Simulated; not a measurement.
# Run report: Ta$_{2}$N, single-point calculation

Ta$_{2}$N (C2/m, 3 atoms in the cell), computed with DFT, PBE, plane waves, PAW, no spin polarisation.

The structure derives from a Materials Project entry. Some settings of this run were made unusual or wrong on purpose. Figures and captions count atoms from 1; the log counts them from 0 in places.

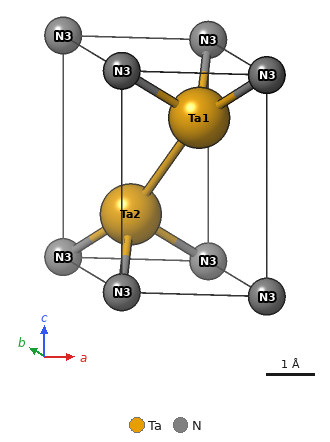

Fig. 1: The input geometry (ball-and-stick view of the cell of the calculation, seen slightly off an axis; atoms are numbered from 1 in the order of the input). An atom can appear more than once, as a periodic image. Near neighbours in the periodic cell (some may lie outside the picture): Ta has 3 N at 2.14 to 2.20 Å and 12 Ta at 2.96 to 3.13 Å; N has 6 Ta at 2.14 to 2.20 Å.

### The input
```yaml
crystal:
  lattice:
    - [3.1011400556, 0.0, 0.0]
    - [-1.5505700278, 2.6856660688, 0.0]
    - [0.0, 0.0, 4.8818900623]
  atoms:
    - { symbol: Ta, position: [0.6759753444, 0.3519506888, 0.7449050322] }
    - { symbol: Ta, position: [0.3240246556, 0.6480493112, 0.2550949678] }
    - { symbol: "N", position: [0.0, 0.0, 0.0] }
basis:
  ecutwfc: 420
kpoints:
  mp_grid: { grid: [18, 18, 10] }
hamiltonian:
  xc: pbe
scf:
  occupations: { method: gaussian, width: 0.15 }
  convergence: { dr2_threshold: 1.0e-14 }
  max_iter: 100
output:
  forces: true
  eigenvalues: true
  stress: true
```

Command:
```bash
dft run input.yaml --threads 2 --pin off --max-ram 5120MiB --backend cpu --events-out ev --progress --plain --runs-dir out
```

### The program's output
```
Engine: dft, x86_64-unknown-linux-gnu
Pseudopotentials: kind: paw
Pseudopotential: Ta, paw, valence charge 13, recommended cutoff 420 eV (normal), Ta.paw
Pseudopotential: N, paw, valence charge 5, recommended cutoff 420 eV (normal), N.paw
Functional definition: PBE
  parameter kappa = 0.804
  parameter beta = 0.06672455060314922
  exchange = pbe_x(kappa = kappa, mu = beta*pi^2/3)
  correlation = pbe_c(beta = beta)
Crystal: 3 atoms, lattice volume = 40.659 Å³
Basis set: ecut = 420 eV, 773 PW (Γ), exchange–correlation on 48×48×72 points (8 copies of the dense FFT grid, shifted against one another)
Bands: 20, of which v1, the nominal top of the filled ones, is band 16 counted from 1 (15 counted from 0)
Symmetry: 4 space group operations
Space group: C2/m (ITA 12), of the structure as read, at distance tolerance 3.4e-5 Å
k-points: 866 of 3240
Non-local potential: Ta, projectors of the file, l = 0: 3, l = 1: 2, l = 2: 2, l = 3: 1
Non-local potential: N, projectors of the file, l = 0: 2, l = 1: 2, l = 2: 1
PAW form: soft (Blöchl's): semilocal exchange-correlation on the pseudo side does not see the compensation charge
PAW one-centre angular grid: Ta, 590 points (default); XC on 64 Gauss nodes
PAW one-centre angular grid: N, 110 points (default); XC on 64 Gauss nodes
Initial density: superposition of atomic densities (neutral atoms: chi_scale 0, normalization atom), corrected by the library's trained network
Initial wavefunctions: pseudopotential atomic-orbital guess
Functional: x = pbe(κ = 0.804, μ = 0.2195149727645171), c = pbe(β = 0.06672455060314922)
SCF iter   1: F=—  HF=-20250.906871 eV  |F-HF|=—  |Δ(HF+E_count)|=         —  Δρ=5.33e-3  dr2=1.19e-2  ethr=1.77e-3  ⟨swp⟩=5.0  Hψ=76271  notcnv=0
preconditioner: auto → Kerker (q_TF=auto, 2.608 Å⁻¹)  [metal: Δε(μ)=0.003 eV  Ē_g=8.373 eV  σ=0.150 eV  W_gap=0.01  n_scr=10 (ndim 8)  ℏωp=22.6 eV  f_vac=0.000  D(μ)=1.23/eV (n_scr^D=2)]
SCF iter   2: F=—  HF=-20250.905438 eV  |F-HF|=—  |Δ(HF+E_count)|=   1.43e-3  Δρ=3.28e-3  dr2=4.68e-3  ethr=3.83e-5  ⟨swp⟩=1.0  Hψ=24255  notcnv=0
SCF iter   3: F=—  HF=-20250.904782 eV  |F-HF|=—  |Δ(HF+E_count)|=   6.56e-4  Δρ=8.38e-4  dr2=5.04e-4  ethr=1.51e-5  ⟨swp⟩=2.0  Hψ=20222  notcnv=0
SCF iter   4: F=—  HF=-20250.904682 eV  |F-HF|=—  |Δ(HF+E_count)|=   9.96e-5  Δρ=2.72e-4  dr2=2.37e-5  ethr=1.63e-6  ⟨swp⟩=2.0  Hψ=23231  notcnv=0
SCF iter   5: F=—  HF=-20250.904689 eV  |F-HF|=—  |Δ(HF+E_count)|=   7.11e-6  Δρ=4.94e-5  dr2=1.20e-6  ethr=7.65e-8  ⟨swp⟩=2.0  Hψ=22962  notcnv=0
SCF iter   6: F=—  HF=-20250.904690 eV  |F-HF|=—  |Δ(HF+E_count)|=   9.30e-8  Δρ=1.29e-5  dr2=5.98e-8  ethr=3.86e-9  ⟨swp⟩=2.0  Hψ=23514  notcnv=0
SCF iter   7: F=—  HF=-20250.904690 eV  |F-HF|=—  |Δ(HF+E_count)|=   2.32e-9  Δρ=2.16e-6  dr2=1.96e-9  ethr=1.93e-10  ⟨swp⟩=2.0  Hψ=22328  notcnv=0
SCF iter   8: F=—  HF=-20250.904690 eV  |F-HF|=—  |Δ(HF+E_count)|=  2.58e-10  Δρ=5.58e-7  dr2=9.50e-11  ethr=6.32e-12  ⟨swp⟩=2.3  Hψ=25326  notcnv=0
SCF iter   9: F=—  HF=-20250.904690 eV  |F-HF|=—  |Δ(HF+E_count)|=  2.18e-11  Δρ=5.82e-8  dr2=9.48e-13  ethr=3.06e-13 (applied; sched 1.00e-12)  ⟨swp⟩=2.5  Hψ=27917  notcnv=0
SCF iter  10: F=—  HF=-20250.904690 eV  |F-HF|=—  |Δ(HF+E_count)|=  1.09e-11  Δρ=9.32e-9  dr2=2.33e-14  ethr=3.06e-15 (applied; sched 1.00e-12)  ⟨swp⟩=2.3  Hψ=26690  notcnv=0  defer=194
SCF iter  11: F=-20250.904690 eV  HF=-20250.904690 eV  |F-HF|=7.28e-12  |Δ(HF+E_count)|=  3.64e-12  Δρ=1.54e-9  dr2=6.43e-16  ethr=1.00e-12  ⟨swp⟩=4.4  Hψ=51182  notcnv=0
SCF 1 converged in 11 iterations: F = -20250.904690 eV  dr2 = 6.43e-16
  greatest PAW one-centre occupation: 0.999 electrons in one spin orbital (limit 2), on the Ta atom at site 1 (counted from 0), in its partial waves of l = 0
```

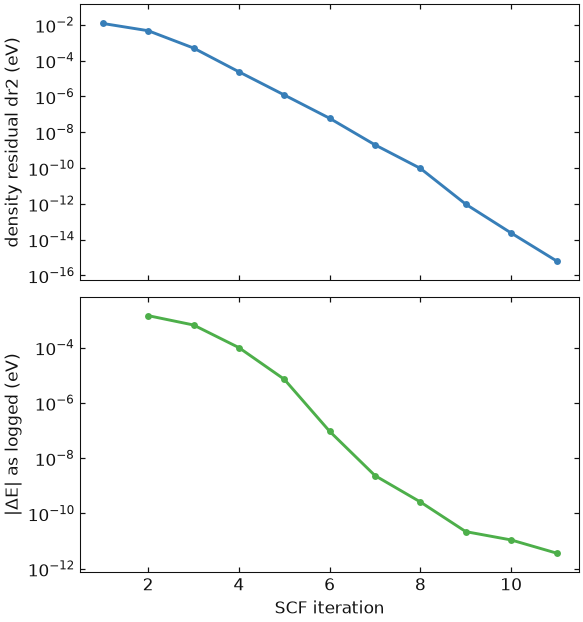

Fig. 2: Convergence of the self-consistent field: density residual dr2 and size of the energy change against the SCF iteration. The residual falls at every step.

```
SCF converged after 11 iterations
Free energy (F): -20250.904690 eV
Harris-Foulkes:  -20250.904690 eV  (|F-HF|=7.28e-12)
Internal energy: -20250.890856 eV  (E = F + TS)
E sigma→0 (E₀):  -20250.897773 eV
Entropy (-TS):   -0.013834 eV (-4.611 meV/atom)
Fermi energy:    19.692754 eV
--- Per-component energies (eV) ---
  E_band       = -177.058939
  E_kinetic    = 864.549941
  E_local      = -1243.097601  (includes V_loc(G=0)·N_el)
  E_nonlocal   = 73.593426
  E_hartree    = 429.701164
  E_xc         = -498.182056
  E_vxc        = -486.105509  (∫ρ·V_xc dr)
  E_paw        = -16920.627312  (= ΣΔE_a)
  E_vpaw       = -245.401914  (= ΣTr[D̂ρ^β])
  E_aug_tail   = 0.000390  (compensation charges beyond the density's cutoff)
  E_ewald      = -2956.828808
  E_smearing   = -0.013834  (= −TS)
  E_closure    = 0.000000  (closes the sum)
  Σ components = -20250.904690   (vs F -20250.904690, Δ=0.00e0)
--- Forces (eV/Å), atoms counted from 1 ---
  atom   1  Ta     0.00000000    -0.33523506    -0.01265077
  atom   2  Ta     0.00000000     0.33523506     0.01265077
  atom   3  N      0.00000000     0.00000000     0.00000000
  max |Σ_I F_I| component: 0.00e0 eV/Å
--- Stress (GPa, compression-positive) ---
       -0.259395       0.000000       0.000000
        0.000000       0.906263       2.062515
        0.000000       2.062515       0.445346
  P = ⅓ Tr σ = 0.3641 GPa (3.641 kbar)
--- Band table (eV; the first three rows and the last of 866) ---
  k-point 0: bands = ["-48.8911", "-48.8135", "-15.9420", "-15.2149", "-15.1883", "-15.1008", "-15.0594", "-14.9702", "2.2662", "11.2850", "13.6289", "13.7297", "14.7087", "18.8455", "19.5250", "19.5660", "19.8038", "19.9070", "20.2972", "20.6969"]
  k-point 1: bands = ["-48.8892", "-48.8154", "-15.9200", "-15.2113", "-15.1866", "-15.1028", "-15.0632", "-14.9955", "2.2869", "11.2154", "13.6083", "13.7154", "14.8409", "18.6807", "19.3253", "19.4474", "19.8890", "20.1892", "20.3182", "20.9381"]
  k-point 2: bands = ["-48.8838", "-48.8209", "-15.8559", "-15.2006", "-15.1819", "-15.1090", "-15.0741", "-15.0673", "2.3417", "11.0450", "13.5567", "13.6796", "15.2002", "18.3195", "19.0459", "19.1666", "20.2199", "20.5158", "20.6853", "21.3717"]
  k-point 865: bands = ["-48.8245", "-48.8057", "-15.7262", "-15.6472", "-15.4586", "-15.4237", "-15.3078", "-15.2083", "3.1134", "11.7250", "12.9216", "13.2270", "16.2129", "16.8156", "17.3508", "20.4070", "21.7502", "22.0952", "22.8939", "23.6741"]
```

### Outcome

| quantity | value |
| --- | --- |
| outcome | converged |
| space group (tolerance 0.01 Å) | C2/m (12) |
| electrons treated | 31 |
| free energy | −20250.9047 eV |
| Fermi energy | 19.693 eV |
| gap on the k-point mesh | none (metallic) |
| pressure | 0.36 GPa |
| largest force (length of the vector) | 0.335 eV/Å |
| hardware | 2 threads of Intel Xeon @ 2.90GHz (Ice Lake), 192 GiB of memory available, shared host |
| wall time | 19 s (CPU time 37 s) |
| peak memory | 0.82 GiB |

### Remarks

A setting was made wrong on purpose: an extremely tight threshold (`scf.convergence.dr2_threshold`). The threshold was met all the same, at the cost of more iterations.
